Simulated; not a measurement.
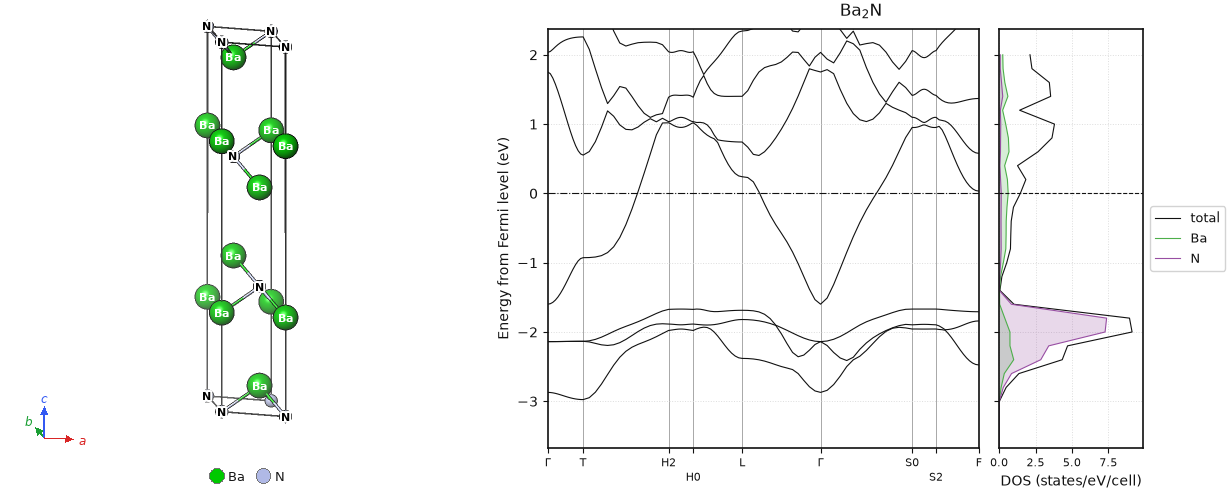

Band structure and density of states, beside the structure. Energies are counted from the Fermi level. The path runs straight from each named point to the next. The partial curves are projected on Löwdin-orthogonalised atomic shells; they sum to less than the total at higher energies, where shells without a projector contribute.

The input:

```
crystal:
  lattice:
    - [2.0228103002, 1.1678700713, 7.674974867]
    - [-2.0228103002, 1.1678700713, 7.674974867]
    - [0.0, -2.3357401427, 7.674974867]
  atoms:
    - { symbol: Ba, position: [0.73192504, 0.73192504, 0.73192504] }
    - { symbol: Ba, position: [0.26807496, 0.26807496, 0.26807496] }
    - { symbol: "N", position: [0.0, 0.0, 0.0] }
kpoints:
  mp_grid: { grid: [10, 10, 10] }
  band_path:
    path:
      - [0.0, 0.0, 0.0]
      - [0.5, 0.5, 0.5]
      - [0.8178970097, 0.1821029903, 0.5]
      - [0.5, -0.1821029903, 0.1821029903]
      - [0.5, 0.0, 0.0]
      - [0.0, 0.0, 0.0]
      - [0.3410514951, -0.3410514951, 0.0]
      - [0.6589485049, 0.0, 0.3410514951]
      - [0.5, 0.0, 0.5]
    npoints: 14
scf:
  occupations: { method: fermi_dirac, width: 0.08 }
hamiltonian:
  xc: r2scan
  pseudopotentials: { kind: paw }
output:
  forces: true
  stress: true
  eigenvalues: true
  efg: { contact_densities: true }
  populations: true
  bader: true
  dos: { projected: true, de: 0.2, e_range: [-14, 8] }
  write_density: true
  write_potential: true
  elf: true
  volumetric_format: npy
```

Command:
```bash
dft run input.yaml --threads 1 --pin off --max-ram 4096MiB --backend cpu --events-out ev --progress --plain --runs-dir out
```

Is there a gap at the Fermi level?

Answer. A metal: 1 band crosses the Fermi level along this path.

Which levels at T lie nearest to the Fermi level?

Answer. At T the nearest levels lie 0.93 eV below and 0.55 eV above the Fermi level.

Where is the tallest peak in the window, and which states make it?

Answer. The tallest peak in the window is at −2.0 eV; by projected weight it is N almost alone.

The electron count is odd and the run has no spin polarisation, so a magnetic state may lie lower.

Cost: the run behind this (3 atoms in its input) took 50 s on one thread of Intel Xeon Platinum 8488C (Sapphire Rapids). The host was shared with other jobs. The program was a development build.
